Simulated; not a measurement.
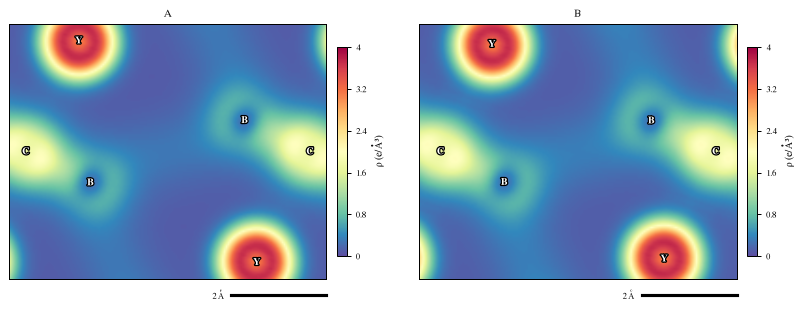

YNi2B2C. The valence charge density (pseudo) of two cells that differ in size, on the (11̄0) plane of each (indices in the axes of the calculation cell), at one length scale and on one colour scale; one has 10.9 and the other 12.0 Å³ an atom.

Theory: DFT PBE, scalar-relativistic, plane waves, PAW.

The density is the valence pseudo-density of a PAW calculation; it isn't the true density close to the nuclei.

The larger cell:

```cif
data_structure
_symmetry_space_group_name_H-M 'P 1'
_symmetry_Int_Tables_number 1
_cell_length_a 5.9755
_cell_length_b 5.9755
_cell_length_c 5.9755
_cell_angle_alpha 144.403
_cell_angle_beta 144.403
_cell_angle_gamma 51.226
_cell_volume 71.91
loop_
_atom_site_label
_atom_site_type_symbol
_atom_site_fract_x
_atom_site_fract_y
_atom_site_fract_z
_atom_site_occupancy
Y1 Y 0.50000 0.50000 0.00000 1
Ni1 Ni 0.75000 0.25000 0.50000 1
Ni2 Ni 0.25000 0.75000 0.50000 1
B1 B 0.14070 0.14070 0.00000 1
B2 B 0.85930 0.85930 0.00000 1
C1 C 0.00000 0.00000 0.00000 1
```

The smaller cell: a = 5.787 Å, b = 5.787 Å, c = 5.787 Å, α = 144.38°, β = 144.38°, γ = 51.26°.

Which is the denser cell? Describe the effect of the change.

Answer. Panel B is the smaller cell, by 9 % in volume. From the larger cell to the smaller, the shortest Y–B contact goes from 3.00 to 2.92 Å, and the density at its midpoint from 0.16 to 0.18 e/Å³; Y–C goes from 2.58 to 2.50 Å, and the density at its midpoint from 0.26 to 0.31 e/Å³; B–C goes from 1.52 to 1.49 Å; the pressure goes from −14 to 0.0 GPa.

Wall time of the runs with 6 atoms in the input: PBE fixed-volume relaxation, 1.7 min on 2 threads of Arm Neoverse V1; PBE cell relaxation, 1.8 min on 2 threads of Arm Neoverse V2. Launch command: `dft run input.yaml --threads 2 --pin off --max-ram 5120MiB --backend cpu --events-out ev --progress --plain --runs-dir out`. This isn't a like-for-like benchmark. The hosts were shared, so the times are rough. The program was a development build.
